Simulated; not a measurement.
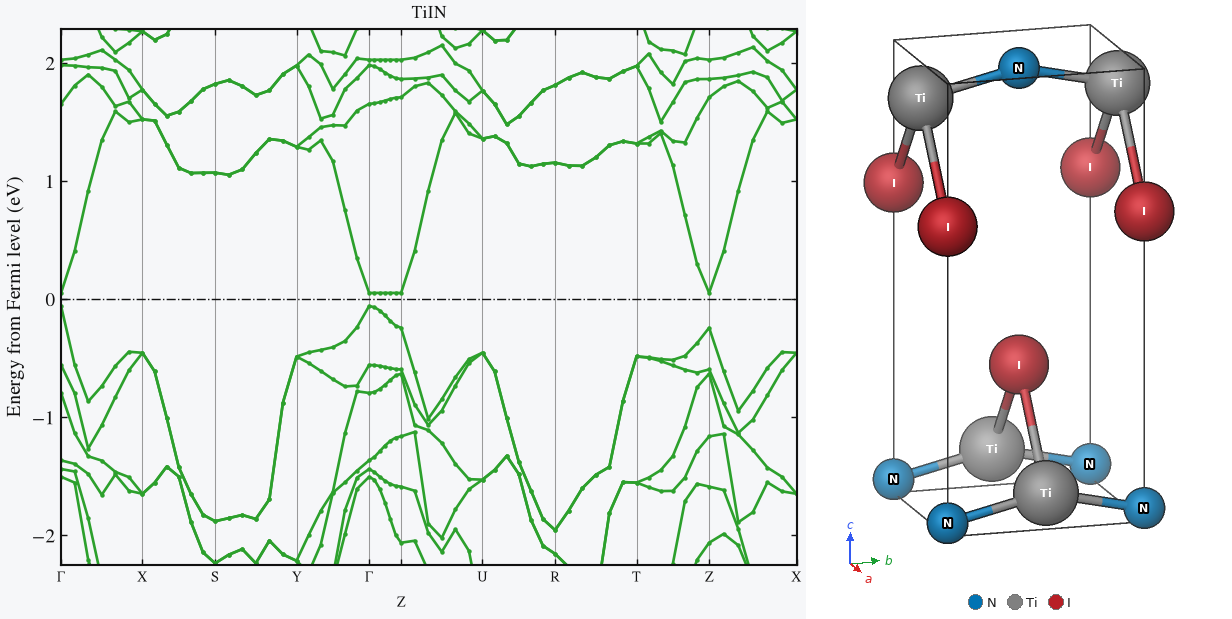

Figure made from data computed with an electronic-structure code.

Band structure, beside the structure. Energies are counted from the Fermi level. The path runs straight from each named point to the next. The path has few k points, so lines between them are rough.

This input was run:

```
crystal:
  lattice:
    - [3.967722, 0.0, 0.0]
    - [0.0, 3.538834, 0.0]
    - [0.0, 0.0, 9.01572]
  atoms:
    - { symbol: "N", position: [0.0, 0.0, 0.97] }
    - { symbol: "N", position: [0.5, 0.5, 0.03] }
    - { symbol: Ti, position: [0.0, 0.5, 0.08] }
    - { symbol: Ti, position: [0.5, 0.0, 0.92] }
    - { symbol: I, position: [0.0, 0.0, 0.315] }
    - { symbol: I, position: [0.5, 0.5, 0.685] }
  symmetry: { tolerance: 0.0003 }
kpoints:
  mp_grid: { grid: [7, 7, 3], shift: [0, 0, 0] }
  band_path:
    path:
      - [0.0, 0.0, 0.0]
      - [0.0, 0.5, 0.0]
      - [-0.5, 0.5, 0.0]
      - [-0.5, 0.0, 0.0]
      - [0.0, 0.0, 0.0]
      - [0.0, 0.0, 0.5]
      - [0.0, 0.5, 0.5]
      - [-0.5, 0.5, 0.5]
      - [-0.5, 0.0, 0.5]
      - [0.0, 0.0, 0.5]
      - [0.0, 0.5, 0.0]
    npoints: 6
magnetization:
  spin_polarized: false
scf:
  occupations: { method: methfessel_paxton, width: 0.056 }
  lower_state_search: "off"
  max_iter: 200
hamiltonian:
  pseudopotentials: { kind: paw }
  xc: pbe
basis:
  ecutwfc: 420
  fft_grid_basis: typed
output:
  forces: true
  stress: true
  eigenvalues: true
  bader: true
  populations: true
  elf: true
  write_potential: true
  volumetric_format: npy
  dos:
    e_range: [-12, 8]
    de: 0.05
    projected: { site_lists: { I: [I], "N": ["N"], Ti: [Ti] } }
checkpoint:
  read: saved_state
```

Q: What does the band structure say about the gap?

A: The material is gapped. The gap along this path is 0.11 eV and direct: both edges lie at Γ. It is not wide against the smearing used.

Q: How many bands meet at the valence-band top?

A: The top valence level at Γ is a single band, not degenerate (spin aside).

Q: What are the direct gaps at Γ, T and S?

A: The direct gaps are 0.11 eV at Γ, 1.80 eV at T and 2.95 eV at S.

Q: How much do the top valence band and the lowest conduction band disperse along the path?

A: The top valence band spans 1.9 eV and the lowest conduction band 1.5 eV.

The atoms aren't at rest in this cell (largest force 0.8 eV/Å), so the relaxed material can differ. Spin-orbit coupling is left out, which matters for I.

Cost: the run behind this (6 atoms in its input) took 41 s (wall time) on one thread (processor not recorded). The program was a development build.
